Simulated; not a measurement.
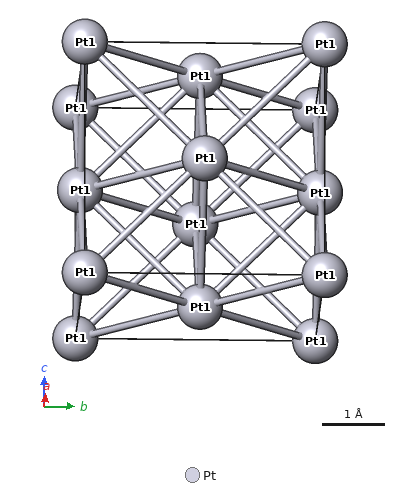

Figure 1. The structure (ball-and-stick view of the cell 4 times as large as that of the calculation, set on its symmetry axes, seen at an oblique angle; atoms are numbered from 1 in the order of the input). An atom can appear more than once, as a periodic image. Near neighbours in the periodic cell (some may lie outside the picture): Pt has 12 Pt at 2.77 Å.

# Single-point calculation of Pt

System: Pt (1 atom in the cell).
Method: DFT r2SCAN, scalar-relativistic, plane waves, PAW, no spin polarisation.

The structure derives from an entry of the Crystallography Open Database. Figures and captions count atoms from 1; the log counts them from 0 in places.

Log
```
Engine: dft, x86_64-unknown-linux-gnu
Pseudopotentials: kind: paw
Pseudopotential: Pt, paw, valence charge 18, recommended cutoff 500 eV (meta_gga), Pt.paw
Functional definition: r2SCAN
  parameter k0 = 0.174
  parameter k1 = 0.065
  parameter a1 = 4.9479
  exchange = r2scan_x(k0 = k0, k1 = k1, a1 = a1)
  correlation = r2scan_c
Crystal: 1 atoms, lattice volume = 15.011 Å³
Basis set: ecut = 500 eV, 339 PW (Γ), exchange–correlation on 96×96×96 points (64 copies of the dense FFT grid, shifted against one another)
Bands: 13, of which v1, the nominal top of the filled ones, is band 9 counted from 1 (8 counted from 0)
Symmetry: 48 space group operations
Space group: Fm-3m (ITA 225), of the structure as read, at distance tolerance 2.5e-5 Å
k-points: 413 of 13824
Non-local potential: Pt, projectors of the file, l = 0: 3, l = 1: 2, l = 2: 2, l = 3: 1
PAW form: soft (Blöchl's): semilocal exchange-correlation on the pseudo side does not see the compensation charge
PAW frozen core: Pt, regenerated for the run's functional (the file was generated under x = pbe(κ = 0.804, μ = 0.2195149727645171), c = pbe(β = 0.06672455060314922))
PAW one-centre angular grid: Pt, 590 points (default); XC on 160 Gauss nodes
Initial density: superposition of atomic densities (neutral atoms: chi_scale 0, normalization atom), corrected by the library's trained network
Initial wavefunctions: pseudopotential atomic-orbital guess
Functional: x = r2scan, c = r2scan; τ floored in thin density (d = 2e-4 eV/Å³)
SCF iter   1: F=—  HF=-12536.787569 eV  |F-HF|=—  |Δ(HF+E_count)|=         —  Δρ=1.35e-2  dr2=2.07e-2  dr2_τ=1.19e-2  ethr=1.77e-3  ⟨swp⟩=5.0  Hψ=29315  notcnv=0
preconditioner: auto → none  [metal: Δε(μ)=0.003 eV  Ē_g=14.992 eV  σ=0.150 eV  W_gap=0.01  n_scr=8 (ndim 8)  ℏωp=30.3 eV  f_vac=0.000  D(μ)=1.88/eV (n_scr^D=26)  sad-step TF]
SCF iter   2: F=—  HF=-12536.792417 eV  |F-HF|=—  |Δ(HF+E_count)|=   4.85e-3  Δρ=6.58e-3  dr2=4.14e-3  dr2_τ=6.19e-4  ethr=1.15e-4  ⟨swp⟩=1.1  Hψ=8905  notcnv=0
SCF iter   3: F=—  HF=-12536.792755 eV  |F-HF|=—  |Δ(HF+E_count)|=   3.38e-4  Δρ=1.11e-3  dr2=1.09e-4  dr2_τ=7.85e-6  ethr=2.30e-5  ⟨swp⟩=2.1  Hψ=7114  notcnv=0
SCF iter   4: F=—  HF=-12536.792803 eV  |F-HF|=—  |Δ(HF+E_count)|=   4.81e-5  Δρ=1.94e-4  dr2=4.47e-6  dr2_τ=5.36e-7  ethr=6.07e-7  ⟨swp⟩=2.0  Hψ=7354  notcnv=0
SCF iter   5: F=—  HF=-12536.792807 eV  |F-HF|=—  |Δ(HF+E_count)|=   4.01e-6  Δρ=3.51e-5  dr2=8.04e-8  dr2_τ=1.19e-8  ethr=2.48e-8  ⟨swp⟩=2.7  Hψ=9176  notcnv=0
SCF iter   6: F=-12536.792808 eV  HF=-12536.792808 eV  |F-HF|=1.18e-8  |Δ(HF+E_count)|=   9.03e-8  Δρ=1.76e-5  dr2=2.24e-8  dr2_τ=2.02e-9  ethr=4.47e-10  ⟨swp⟩=5.8  Hψ=29534  notcnv=0
SCF 1 converged in 6 iterations: F = -12536.792808 eV  dr2 = 2.24e-8
  greatest PAW one-centre occupation: 1.000 electrons in one spin orbital (limit 2), on the Pt atom at site 0 (counted from 0), in its partial waves of l = 0
SCF converged after 6 iterations
Free energy (F): -12536.792808 eV
Harris-Foulkes:  -12536.792808 eV  (|F-HF|=1.18e-8)
Internal energy: -12536.772084 eV  (E = F + TS)
E sigma→0 (E₀):  -12536.782446 eV
Entropy (-TS):   -0.020723 eV (-20.723 meV/atom)
Fermi energy:    23.267385 eV
--- Per-component energies (eV) ---
  E_band       = -144.918363
  E_kinetic    = 638.616797
  E_local      = -1459.536203  (includes V_loc(G=0)·N_el)
  E_nonlocal   = 202.019880
  E_hartree    = 544.106551
  E_xc         = -250.495563
  E_vxc        = -338.081547  (∫ρ·V_xc dr)
  E_paw        = -9479.932184  (= ΣΔE_a)
  E_vpaw       = -297.741055  (= ΣTr[D̂ρ^β])
  E_aug_tail   = 0.000150  (compensation charges beyond the density's cutoff)
  E_vtau       = 21.585690  (kinetic-family band-sum trace: ∫τ·v_τ [+ j·A + Jᵃ·Aᵃ] dr)
  E_ewald      = -2731.320018
  E_core_change = -0.231494  (= ΣΔE_core)
  E_smearing   = -0.020723  (= −TS)
  E_closure    = 0.000000  (closes the sum)
  Σ components = -12536.792808   (vs F -12536.792808, Δ=0.00e0)
--- Forces (eV/Å), atoms counted from 1 ---
  atom   1  Pt    -0.00000000     0.00000000     0.00000000
  max |Σ_I F_I| component: 9.76e-33 eV/Å
--- Stress (GPa, compression-positive) ---
        5.386563       0.000000       0.000000
        0.000000       5.386563       0.000000
        0.000000      -0.000000       5.386563
  P = ⅓ Tr σ = 5.3866 GPa (53.866 kbar)
--- Band table (eV; the first three rows and the last of 413) ---
  k-point 0: bands = ["-77.2997", "-30.6696", "-30.6696", "-30.6696", "12.7485", "19.3244", "19.3244", "19.3244", "21.5073", "21.5073", "38.6098", "43.7998", "43.7998"]
  k-point 1: bands = ["-77.2990", "-30.6788", "-30.6710", "-30.6710", "12.8224", "19.2911", "19.3542", "19.3542", "21.4905", "21.4905", "38.7239", "43.4106", "43.9108"]
  k-point 2: bands = ["-77.2971", "-30.7054", "-30.6748", "-30.6748", "13.0405", "19.1995", "19.4375", "19.4375", "21.4482", "21.4482", "39.0491", "42.4842", "44.2382"]
  k-point 412: bands = ["-77.2480", "-31.0150", "-31.0150", "-30.8693", "17.3948", "18.5364", "18.5364", "21.1463", "23.8110", "30.8747", "32.0240", "32.0240", "36.0222"]
```

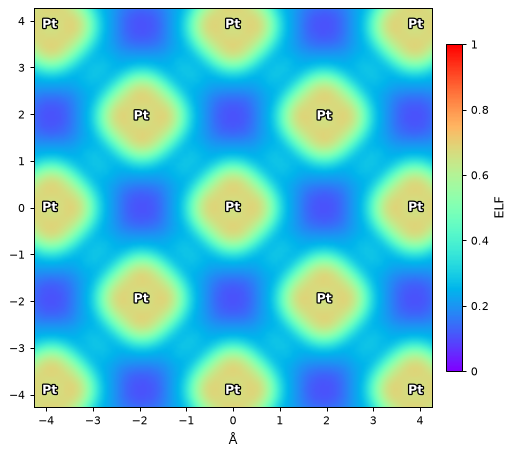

Figure 2. Electron localisation function on the (010) plane of the conventional cell. Atoms in the plane: Pt. Pt–Pt (2.77 Å): the ELF is about 0.30 at the midpoint (no localised pair between them). The strong features right at Pt lie inside the PAW spheres (semicore, d or f shells) and say nothing about bonding. In a PAW calculation such maps are meaningful between the atoms, not at the nuclei.

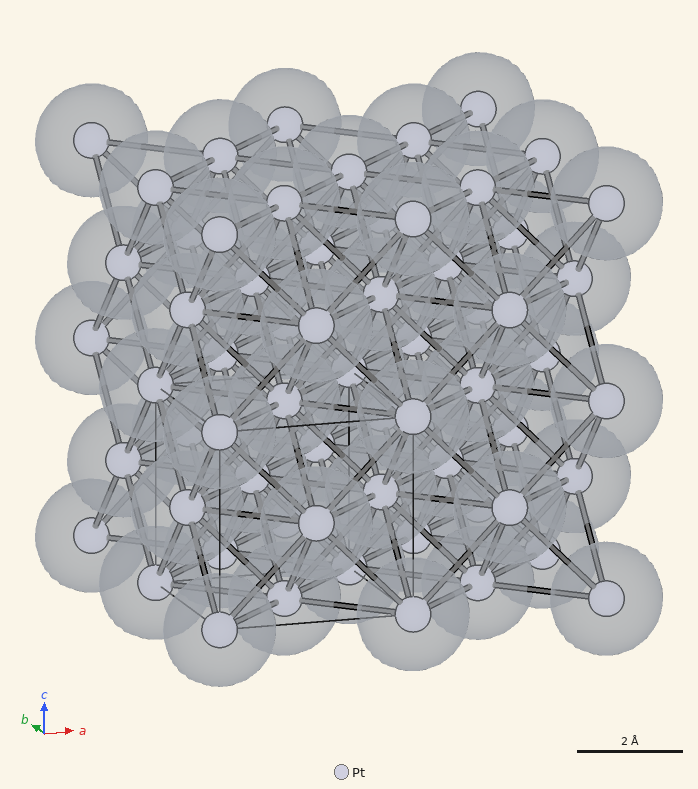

Figure 3. Isosurface of the valence electron density at 0.6 e/Å³ (grey), seen slightly off an axis. Sticks mark near contacts. The outline is the cell set on symmetry axes. At this value the density breaks into separate islands; it holds about 80 % of the electrons treated as valence (semicore included). It is pinched off along the Pt–Pt (2.77 Å) contacts. On the grid the lowest density along these lines, outside the cores, is 0.37 e/Å³ (Pt–Pt, 2.77 Å).

This output came from the following input.

Input file
```yaml
crystal:
  lattice:
    - [0.0, 1.9579, 1.9579]
    - [1.9579, 0.0, 1.9579]
    - [1.9579, 1.9579, 0.0]
  atoms:
    - { symbol: Pt, position: [0.0, 0.0, 0.0] }
basis:
  ecutwfc: 500
kpoints:
  mp_grid: { grid: [24, 24, 24] }
hamiltonian:
  xc: r2scan
scf:
  occupations: { method: gaussian, width: 0.15 }
output:
  forces: true
  stress: true
  eigenvalues: true
  write_density: true
  write_potential: true
  elf: true
  volumetric_format: npy
```

Launch command:
```bash
dft run input.yaml --threads 1 --pin off --max-ram 2560MiB --backend cpu --events-out ev --progress --plain --runs-dir out
```

Results in brief

| quantity | value |
| --- | --- |
| outcome | converged |
| space group (tolerance 0.01 Å) | Fm-3m (225) |
| electrons treated | 18 |
| free energy | −12536.7928 eV |
| Fermi energy | 23.267 eV |
| gap on the k-point mesh | none (metallic) |
| pressure | 5.39 GPa |
| largest force (length of the vector) | under 0.001 eV/Å |
| hardware | 1 thread of Intel Xeon @ 2.50GHz (Skylake/Cascade Lake), 189 GiB of memory available, shared host |
| wall time | 23 s |
| peak memory | 0.45 GiB |

Remarks

Spin–orbit coupling is left out, which matters for Pt. The cell is under a pressure of 5.4 GPa at this level, so it is not at its volume of zero pressure.
